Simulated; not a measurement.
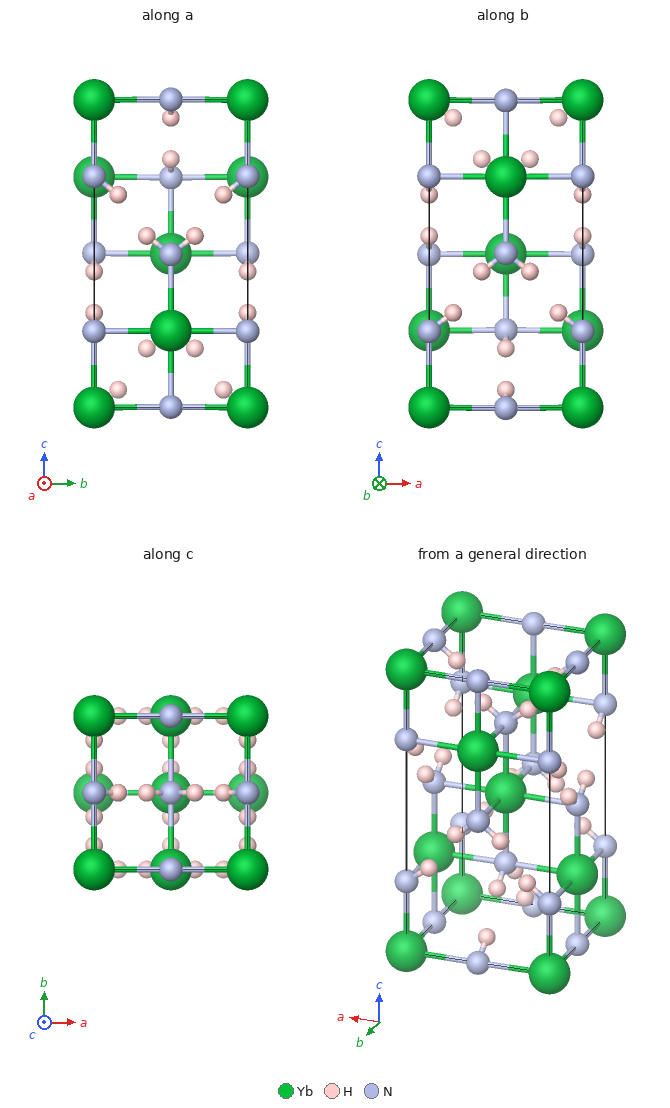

Crystal structure, ball-and-stick style, seen along the a axis, along the b axis, along the c axis and from a general direction. The wireframe shows the conventional unit cell.

### Work out the formula from the picture.

YbH$_{4}$N$_{2}$. The cell holds 4 Yb, 16 H, 8 N, counting shared atoms by their share.

### To which atoms is each Yb bonded?

Each Yb has six N in an octahedral arrangement.

### Describe the environment of the H atoms.

One N.

### What do the bonds build: molecules, chains, layers or a framework?

The bonds build a three-dimensional framework.

Starting structure: a measured structure from the Crystallography Open Database. Earlier steps of the study may have refined or changed the cell and positions. A calculation with the program used it as input.

At this level of theory the cell isn't at rest (force components up to 0.9 eV/Å), so its distances can differ from those at equilibrium, the more so the softer the solid.

Time and hardware: the run behind this (14 atoms in its input) took 48 s of wall time on one thread of Arm Neoverse V1. The command was `dft run input.yaml --threads 1 --pin off --max-ram 2560MiB --backend cpu --events-out ev --progress --plain --runs-dir out`. The host was shared with other jobs. The program was a development build.
